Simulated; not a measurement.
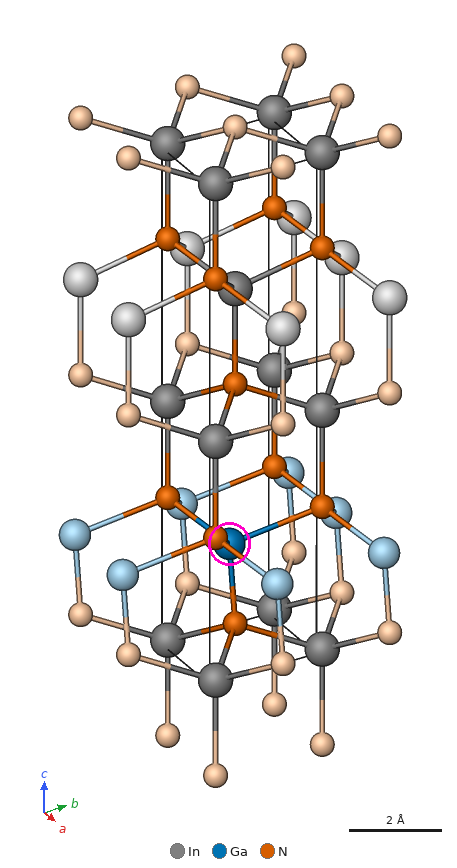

The crystal in a ball-and-stick representation, seen slightly off an axis. The edges of the unit cell are marked. Periodic images bonded to atoms of the box are shown as well, in fainter colours.

Contacts drawn as bonds: Ga–N up to 2.50 Å, In–N up to 2.69 Å (cut-off distances).

What is the chemical formula?

In3GaN4. The cell holds 3 In, 1 Ga, 4 N, counting shared atoms by their share.

How many neighbours does In have, and of what kind?

Each In has four N in a tetrahedral arrangement at about 2.1 to 2.2 Å.

Is the bonded network molecular, chain-like, layered or three-dimensional?

The bonds build a three-dimensional framework.

Its origin is a structure listed in the Materials Project. The cell was then strained or its atoms displaced on purpose. It was set up as input for a calculation with the program.

The r2SCAN single point behind this (8 atoms in its input) was stopped at its time limit after 3.6 min of wall time on 2 threads of AMD EPYC (Zen 3), with a peak memory of 1.6 GiB. The host was shared, so the time is rough. The program was a development build.
